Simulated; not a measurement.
**Single-point calculation of CoSn3 (part 2 of 2)**

The same run, continued: CoSn3 (Cmce, 16 atoms in the cell); DFT r2SCAN, scalar-relativistic, plane waves, PAW, no spin polarisation; cutoff 500 eV, 6×6×6 k-mesh, Gaussian smearing of 0.1 eV. The structure derives from a Materials Project entry. It belongs to a series of runs on one base structure; here: the database's cell and atoms.

Geometry of the input (Å; fractional positions):
```
8.4862  -3.1195  0.0000
8.4862  3.1195  0.0000
0.0000  0.0000  6.2462
Co 0.4202  0.4202  0.0000
Co 0.9202  0.9202  0.5000
Co 0.5798  0.5798  0.0000
Co 0.0798  0.0798  0.5000
Sn 0.8369  0.1631  0.1626
Sn 0.3369  0.6631  0.3374
Sn 0.6631  0.3369  0.6626
Sn 0.1631  0.8369  0.8374
Sn 0.0233  0.6469  0.1909
Sn 0.5233  0.1469  0.3091
Sn 0.1469  0.5233  0.6909
Sn 0.6469  0.0233  0.8091
Sn 0.3531  0.9767  0.1909
Sn 0.8531  0.4767  0.3091
Sn 0.4767  0.8531  0.6909
Sn 0.9767  0.3531  0.8091
```

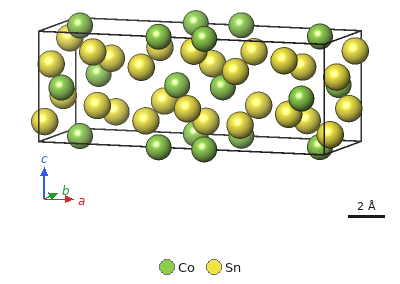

*The input geometry (spheres-only view of the cell 2 times as large as that of the calculation, set on its symmetry axes, seen slightly off an axis). An atom can appear more than once, as a periodic image.*

The program's output, continued
```
  k-point 0: bands = ["-84.6112", "-84.6112", "-84.6082", "-84.6082", "-46.4948", "-46.4946", "-46.4887", "-46.4885", "-46.4850", "-46.4850", "-46.4838", "-46.4836", "-46.4802", "-46.4801", "-46.4576", "-46.4576", "-9.0475", "-9.0416", "-9.0299", "-9.0288", "-9.0093", "-8.9992", "-8.9905", "-8.9591", "-8.9585", "-8.9573", "-8.9546", "-8.9502", "-8.9446", "-8.9389", "-8.9296", "-8.9260", "-8.9217", "-8.9069", "-8.9058", "-8.8934", "-8.8742", "-8.8702", "-8.8699", "-8.8676", "-8.8667", "-8.8652", "-8.8538", "-8.8301", "-8.8301", "-8.8240", "-8.8236", "-8.8180", "-8.8125", "-8.8125", "-8.8043", "-8.8005", "-8.7914", "-8.7853", "-8.7842", "-8.7789", "-8.7763", "-8.7746", "-8.7720", "-8.7656", "-8.7473", "-8.7441", "-8.7426", "-8.7408", "-8.7381", "-8.7291", "-8.7031", "-8.7029", "-8.6971", "-8.6944", "-8.6811", "-8.6728", "-8.6722", "-8.6448", "-8.6401", "-8.6394", "0.9959", "3.2295", "3.6120", "4.5975", "5.0324", "5.2756", "5.5099", "6.6085", "6.7308", "6.9723", "7.1409", "7.6027", "8.2883", "8.7535", "8.9698", "9.1382", "10.0003", "10.0464", "10.1553", "10.2021", "10.3788", "10.5714", "10.7080", "10.8926", "11.0012", "11.0112", "11.3743", "11.5078", "11.5413", "11.6306", "11.7103", "11.8450", "11.9532", "12.0829", "12.1073", "12.2372", "12.2981", "12.3872", "12.4400", "12.9251", "12.9441", "13.0346", "13.1677", "13.3617", "13.4180", "13.9610", "14.3077", "14.7610", "14.8071", "15.5108", "15.5825", "15.7002", "15.8650", "16.0082", "16.8771", "17.1192", "17.2103", "17.7567", "18.7233", "18.7565", "19.2838", "19.3964", "19.7243", "19.8148", "20.1009", "20.2482"]
  k-point 1: bands = ["-84.6112", "-84.6112", "-84.6082", "-84.6082", "-46.4948", "-46.4947", "-46.4887", "-46.4885", "-46.4850", "-46.4850", "-46.4838", "-46.4837", "-46.4802", "-46.4801", "-46.4576", "-46.4576", "-9.0471", "-9.0404", "-9.0326", "-9.0266", "-9.0113", "-9.0060", "-8.9873", "-8.9654", "-8.9587", "-8.9577", "-8.9571", "-8.9472", "-8.9441", "-8.9369", "-8.9303", "-8.9293", "-8.9163", "-8.8961", "-8.8933", "-8.8808", "-8.8773", "-8.8721", "-8.8710", "-8.8666", "-8.8661", "-8.8574", "-8.8561", "-8.8413", "-8.8368", "-8.8209", "-8.8208", "-8.8189", "-8.8139", "-8.8132", "-8.8107", "-8.7935", "-8.7885", "-8.7876", "-8.7848", "-8.7808", "-8.7778", "-8.7728", "-8.7692", "-8.7677", "-8.7505", "-8.7463", "-8.7454", "-8.7326", "-8.7323", "-8.7265", "-8.7149", "-8.7071", "-8.7053", "-8.7011", "-8.6768", "-8.6765", "-8.6565", "-8.6519", "-8.6403", "-8.6393", "1.1146", "3.3469", "3.7198", "3.8469", "5.1332", "5.3795", "5.8432", "5.9614", "6.4113", "7.0795", "7.3389", "7.6664", "8.3257", "8.3893", "9.5296", "9.6041", "9.6547", "9.8949", "10.2037", "10.3180", "10.5554", "10.6627", "10.7749", "10.8689", "10.9278", "10.9536", "11.5275", "11.5347", "11.5906", "11.8075", "11.8685", "11.9318", "11.9539", "11.9698", "12.1161", "12.2189", "12.4320", "12.4359", "12.4689", "12.7111", "13.0235", "13.1240", "13.3628", "13.3762", "13.4688", "14.1149", "14.3623", "14.6858", "14.8260", "14.8728", "15.2054", "15.4130", "16.2621", "16.6325", "17.0263", "17.2373", "17.8253", "17.9026", "18.2374", "18.4180", "18.6638", "18.8367", "19.6271", "19.7726", "20.0764", "20.1170"]
  k-point 2: bands = ["-84.6112", "-84.6112", "-84.6082", "-84.6082", "-46.4947", "-46.4947", "-46.4886", "-46.4885", "-46.4850", "-46.4850", "-46.4838", "-46.4837", "-46.4802", "-46.4801", "-46.4576", "-46.4576", "-9.0489", "-9.0397", "-9.0330", "-9.0211", "-9.0168", "-9.0121", "-8.9871", "-8.9759", "-8.9572", "-8.9559", "-8.9475", "-8.9443", "-8.9428", "-8.9320", "-8.9274", "-8.9234", "-8.9040", "-8.9004", "-8.8963", "-8.8882", "-8.8788", "-8.8725", "-8.8700", "-8.8644", "-8.8581", "-8.8572", "-8.8529", "-8.8377", "-8.8333", "-8.8305", "-8.8219", "-8.8192", "-8.8139", "-8.8031", "-8.8028", "-8.7998", "-8.7909", "-8.7846", "-8.7804", "-8.7767", "-8.7755", "-8.7710", "-8.7694", "-8.7634", "-8.7584", "-8.7514", "-8.7436", "-8.7361", "-8.7276", "-8.7229", "-8.7189", "-8.7181", "-8.7169", "-8.7091", "-8.6884", "-8.6699", "-8.6631", "-8.6446", "-8.6403", "-8.6401", "1.4699", "2.8678", "3.6973", "4.0409", "5.0527", "5.2597", "5.4314", "5.6873", "6.4199", "6.7607", "7.0184", "8.1590", "8.2611", "8.8818", "9.0256", "9.2946", "9.9909", "10.5216", "10.5513", "10.5983", "10.7152", "10.8233", "10.9130", "10.9664", "11.0218", "11.2956", "11.4669", "11.4853", "11.5285", "11.7686", "11.7871", "11.9119", "12.1677", "12.2161", "12.2933", "12.4028", "12.4571", "12.5126", "12.6364", "12.8007", "12.8754", "13.2871", "13.2896", "13.3884", "13.4909", "13.8317", "13.9525", "14.5600", "14.8644", "15.1782", "15.5684", "15.7572", "16.1847", "16.2447", "16.7253", "16.9138", "17.4859", "18.0038", "18.3899", "18.6937", "18.9280", "19.0940", "19.1272", "19.2079", "19.3477", "19.7357"]
  k-point 51: bands = ["-84.6112", "-84.6112", "-84.6082", "-84.6082", "-46.4947", "-46.4947", "-46.4886", "-46.4886", "-46.4850", "-46.4850", "-46.4837", "-46.4837", "-46.4801", "-46.4801", "-46.4576", "-46.4576", "-9.0467", "-9.0467", "-9.0385", "-9.0385", "-8.9890", "-8.9890", "-8.9769", "-8.9769", "-8.9704", "-8.9704", "-8.9352", "-8.9352", "-8.9318", "-8.9318", "-8.9250", "-8.9250", "-8.9222", "-8.9222", "-8.8850", "-8.8850", "-8.8811", "-8.8811", "-8.8781", "-8.8781", "-8.8463", "-8.8463", "-8.8429", "-8.8429", "-8.8313", "-8.8313", "-8.8140", "-8.8140", "-8.8097", "-8.8097", "-8.7960", "-8.7960", "-8.7947", "-8.7947", "-8.7791", "-8.7791", "-8.7671", "-8.7671", "-8.7635", "-8.7635", "-8.7519", "-8.7519", "-8.7465", "-8.7465", "-8.7370", "-8.7370", "-8.7215", "-8.7215", "-8.7194", "-8.7194", "-8.6788", "-8.6788", "-8.6474", "-8.6474", "-8.6380", "-8.6380", "2.3803", "2.3803", "2.9946", "2.9946", "5.5205", "5.5205", "6.3617", "6.3617", "6.9846", "6.9846", "7.5099", "7.5099", "8.1321", "8.1321", "8.5686", "8.5686", "9.6283", "9.6283", "9.9083", "9.9083", "10.5328", "10.5328", "11.2337", "11.2337", "11.3112", "11.3112", "11.5229", "11.5229", "11.7007", "11.7007", "11.8808", "11.8808", "12.2220", "12.2220", "12.4054", "12.4054", "12.6501", "12.6501", "12.7577", "12.7577", "12.9119", "12.9119", "13.2599", "13.2599", "15.4886", "15.4886", "15.7388", "15.7388", "15.9529", "15.9529", "16.3017", "16.3017", "16.8381", "16.8381", "16.9876", "16.9876", "17.5342", "17.5342", "17.7806", "17.7806", "18.0503", "18.0503", "18.1031", "18.1031", "18.8130", "18.8130"]
--- Löwdin populations: 16 sites ---
  site symbol       q [e]
     0     Co     16.6676
     1     Co     16.6676
     2     Co     16.6676
     3     Co     16.6676
     4     Sn     14.0453
     5     Sn     14.0453
     6     Sn     14.0453
     7     Sn     14.0453
     8     Sn     14.0055
     9     Sn     14.0055
    10     Sn     14.0055
    11     Sn     14.0055
    12     Sn     14.0055
    13     Sn     14.0055
    14     Sn     14.0055
    15     Sn     14.0055
  spilling = 0.004679 (of n_electrons = 236.000000)
```

File populations.tsv
```
# site	symbol	l	j	q
# orbitals = lowdin
# n_electrons = 236.000000
# spilling = 0.004679
0	Co	0_3S	-	1.978244
0	Co	0_4S	-	0.546009
0	Co	1_3P	-	5.995280
0	Co	2_3D	-	8.148054
1	Co	0_3S	-	1.978244
1	Co	0_4S	-	0.546009
1	Co	1_3P	-	5.995280
1	Co	2_3D	-	8.148054
2	Co	0_3S	-	1.978244
2	Co	0_4S	-	0.546009
2	Co	1_3P	-	5.995280
2	Co	2_3D	-	8.148054
3	Co	0_3S	-	1.978244
3	Co	0_4S	-	0.546009
3	Co	1_3P	-	5.995280
3	Co	2_3D	-	8.148054
4	Sn	0_5S	-	1.463981
4	Sn	1_5P	-	2.589550
4	Sn	2_4D	-	9.991800
5	Sn	0_5S	-	1.463981
5	Sn	1_5P	-	2.589550
5	Sn	2_4D	-	9.991800
6	Sn	0_5S	-	1.463981
6	Sn	1_5P	-	2.589550
6	Sn	2_4D	-	9.991800
7	Sn	0_5S	-	1.463981
7	Sn	1_5P	-	2.589550
7	Sn	2_4D	-	9.991800
8	Sn	0_5S	-	1.518065
8	Sn	1_5P	-	2.494804
8	Sn	2_4D	-	9.992643
9	Sn	0_5S	-	1.518065
9	Sn	1_5P	-	2.494804
9	Sn	2_4D	-	9.992643
10	Sn	0_5S	-	1.518065
10	Sn	1_5P	-	2.494804
10	Sn	2_4D	-	9.992643
11	Sn	0_5S	-	1.518065
11	Sn	1_5P	-	2.494804
11	Sn	2_4D	-	9.992643
12	Sn	0_5S	-	1.518065
12	Sn	1_5P	-	2.494804
12	Sn	2_4D	-	9.992643
13	Sn	0_5S	-	1.518065
13	Sn	1_5P	-	2.494804
13	Sn	2_4D	-	9.992643
14	Sn	0_5S	-	1.518065
14	Sn	1_5P	-	2.494804
14	Sn	2_4D	-	9.992643
15	Sn	0_5S	-	1.518065
15	Sn	1_5P	-	2.494804
15	Sn	2_4D	-	9.992643
```

Summary

| quantity | value |
| --- | --- |
| outcome | converged |
| space group (tolerance 0.01 Å) | Cmce (64) |
| electrons treated | 236 |
| free energy | −92988.3634 eV |
| Fermi energy | 13.292 eV |
| gap on the k-point mesh | none (metallic) |
| pressure | −0.23 GPa |
| largest force (length of the vector) | 0.023 eV/Å |
| hardware | 4 threads of Intel Xeon @ 2.50GHz (Skylake/Cascade Lake), 189 GiB of memory available, shared host |
| wall time | 3.7 min (CPU time 14 min) |
| peak memory | 3.7 GiB |

Notes

The run has no spin polarisation, so a magnetic state may lie lower.
